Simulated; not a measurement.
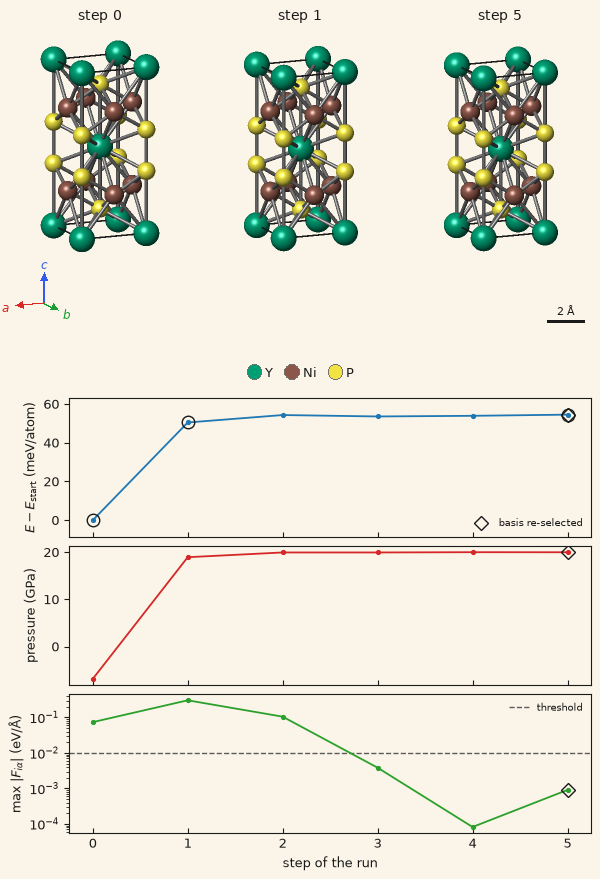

Frames of a relaxation of crystalline YNi2P2 (set up in I4/mmm), marked on the history of the run. The picture is a ball-and-stick view of the conventional cell (2 times the calculation's cell), seen from a free direction. Lengths and directions refer to the drawn axes.

The run lets cell and atoms move.

Method: Kohn-Sham DFT of a periodic cell, LDA, built-in PAW.

Input file:
```yaml
crystal:
  lattice:
    - [-1.9295, 1.9295, 4.666]
    - [1.9295, -1.9295, 4.666]
    - [1.9295, 1.9295, -4.666]
  atoms:
    - { symbol: "Y", position: [0.0, 0.0, 0.0] }
    - { symbol: Ni, position: [0.25, 0.75, 0.5], spin: 1.0 }
    - { symbol: Ni, position: [0.75, 0.25, 0.5], spin: 1.0 }
    - { symbol: P, position: [0.625, 0.625, 0.0] }
    - { symbol: P, position: [0.375, 0.375, 0.0] }
hamiltonian:
  xc: lda
  pseudopotentials: { kind: paw }
magnetization:
  spin_polarized: true
kpoints:
  mp_grid: { grid: [7, 7, 7] }
scf:
  occupations: { method: fermi_dirac, width: 0.05 }
output:
  forces: true
  stress: true
  eigenvalues: true
relax:
  f_tol: 0.01
  max_steps: 40
  cell: { stress_tol: 0.05, p_target: 20.0 }
```

Command:
```bash
dft run input.yaml --threads 2 --pin off --max-ram 5632MiB --backend cpu --events-out ev --progress --plain --runs-dir out
```

**What happens along the run?**

The largest moves relative to the cell, 0.031 Å, are those of P atoms. Ni and Y stay in place. Cell: a = b 3.859 → 3.674 Å (−4.8 %), c 9.332 → 8.987 Å (−3.7 %). Volume −12.7 %. Among the contacts that change: P–Y 2.968 → 2.818 Å, P–P 2.333 → 2.184 Å, Ni–Y 3.028 → 2.902 Å, P–Y 3.500 → 3.401 Å. The space group stays I4/mmm (No. 139). The energy rises by 54.5 meV per atom in 4 accepted moves (5 points after the start). With the target pressure of 20 GPa, the enthalpy E + pV changes by −166 meV per atom. The largest force component goes from 0.074 to 0.00091 eV/Å. Pressure: −6.84 GPa at the start and 19.99 GPa at the end. The SCF was repeated once at an unchanged geometry on a basis and grid sized afresh for the cell, which shifted the energy by 0.6 meV per atom at most. The program noted that the starting moments weren't kept. Cost: 66 s on 2 threads of Arm Neoverse V1 (shared host), peak memory 0.49 GiB. Energy changes below include the shifts from bases selected anew. From step 0 to 1: P atoms move most (0.04 Å), volume −12.5 %, energy +50.5 meV per atom. From step 1 to 5: volume −0.3 %, energy +4.1 meV per atom.

```json
{"step": "0", "E − E(0), meV/atom": "0.00", "largest force component, eV/Å": "0.0739", "pressure, GPa": "-6.84", "volume, Å³/atom": "13.897", "note": ""}
{"step": "1", "E − E(0), meV/atom": "50.47", "largest force component, eV/Å": "0.3046", "pressure, GPa": "18.94", "volume, Å³/atom": "12.164", "note": ""}
{"step": "2", "E − E(0), meV/atom": "54.32", "largest force component, eV/Å": "0.1053", "pressure, GPa": "19.94", "volume, Å³/atom": "12.128", "note": ""}
{"step": "3", "E − E(0), meV/atom": "53.58", "largest force component, eV/Å": "0.0038", "pressure, GPa": "19.95", "volume, Å³/atom": "12.133", "note": ""}
{"step": "4", "E − E(0), meV/atom": "53.92", "largest force component, eV/Å": "0.0001", "pressure, GPa": "20.00", "volume, Å³/atom": "12.130", "note": ""}
{"step": "5", "E − E(0), meV/atom": "54.52", "largest force component, eV/Å": "0.0009", "pressure, GPa": "19.99", "volume, Å³/atom": "12.130", "note": "same geometry, new basis"}
```

Limits of the set-up: only the magnetic order of this start and cell was tried (total moment 0.0 μB per cell).
